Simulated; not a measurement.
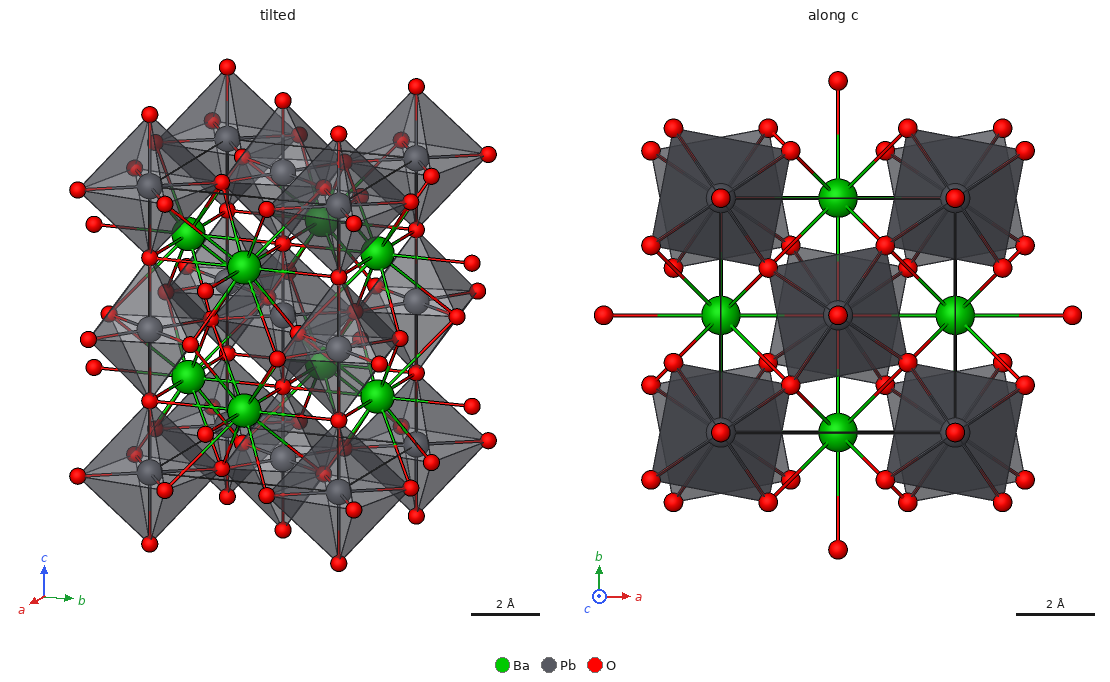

An orthographic polyhedral view of the structure, slightly off an axis and along the c axis. The wireframe shows the conventional unit cell. Some atoms of the next cells are drawn as well.

BaPbO$_{3}$, space group I4/mcm (No. 140), a = 6.016 Å, b = 6.016 Å, c = 8.708 Å, α = 90.00°, β = 90.00°, γ = 90.00°. The model was built from a structure listed in the Materials Project. Earlier steps of the study, as a rule a relaxation of our own, may have changed the cell and positions, so they can lie some per cent off the listed ones. It was run through an electronic-structure code as a DFT input.

This one geometry was computed with an electronic-structure code (DFT, plane waves, PAW) at four levels of theory: PBE, HSE06, r2SCAN and PBE with spin-orbit coupling. It was relaxed beforehand with r2SCAN.

> Which level gives the highest pressure at this volume, and what does that say about its equilibrium volume?

Highest: PBE (4.2 GPa) and PBE with spin-orbit coupling (4.0 GPa), which points to the largest equilibrium volume. Lowest, with the smallest volume: HSE06 (-1.9 GPa). Levels within 0.5 GPa of each other can't be told apart.

> How does the band gap change with the level of theory?

PBE with spin-orbit coupling: a gap of 0.05 eV, direct; PBE: a gap of 0.07 eV, direct; r2SCAN: a gap of 0.13 eV, direct; HSE06: a gap of 0.34 eV, direct.

> Collect the results in a table.

| level | cutoff (eV) | k-mesh of the run's cell | gap (eV) | pressure (GPa) |
| --- | --- | --- | --- | --- |
| PBE | 420 | 6×6×6 | 0.07 | 4.2 |
| HSE06 | 420 | 4×4×4 | 0.34 | -1.9 |
| r2SCAN | 500 | 6×6×6 | 0.13 | 0.0 |
| PBE with spin-orbit coupling | 420 | 6×6×6 | 0.05 | 4.0 |

Gaps are taken on the k-mesh, the band path or extra points of each run.

Timing: 4 timed runs behind this (inputs of 10 atoms) took 10 s to 3.1 min of wall time each, on 4 threads of Arm Neoverse V1. Of these: PBE band structure, 10 s; r2SCAN single point, 13 s; HSE06 single point, 3.1 min. Launch command: `dft run input.yaml --threads 4 --pin off --max-ram 6451MiB --backend cpu --events-out ev --progress --plain --runs-dir out`. This isn't a like-for-like benchmark. The hosts were shared, so the times are rough. The program was a development build.
